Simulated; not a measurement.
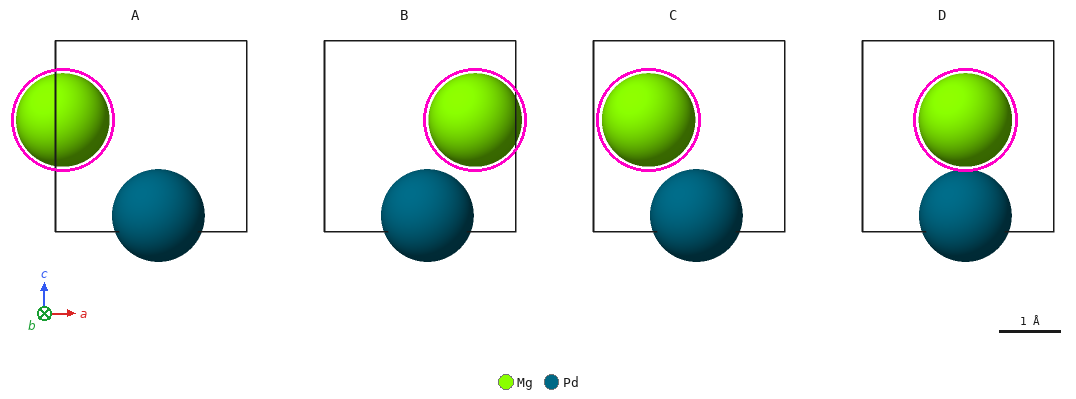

4 geometries from a converged minimum-energy path of a 2-atom cell of MgPd (set up in Pm-3m), shuffled. A spheres-only model of the simulation cell (origin moved), seen along the b axis. The moving atom is ringed, with any periodic copies.

Theory: DFT, PBE, all-electron LAPW, scalar-relativistic. Run with plane-wave cutoff 377 eV; k-point mesh 7 × 7 × 7; Fermi-Dirac smearing 0.05 eV; 3 movable images; climbing image.

**One of them is the converged climbing image. Which?**

D. In order along the path, whose images run from 0 to 4: A (image 0, 0.00 eV), C (image 1, +1.26 eV), D (image 2, +2.86 eV), B (image 3, +1.26 eV). The Mg atom travels furthest, 3.16 Å from end to end, along +a, on a straight line. At the highest image its nearest neighbour (Pd) is 2.23 Å away, against 2.74 Å at the start.

Timing: the run behind this (2 atoms in its input) took 18 min (wall time) on 4 threads of Arm Neoverse V2, with a peak memory of 2.3 GiB. The host was shared with other jobs. The program was a development build.
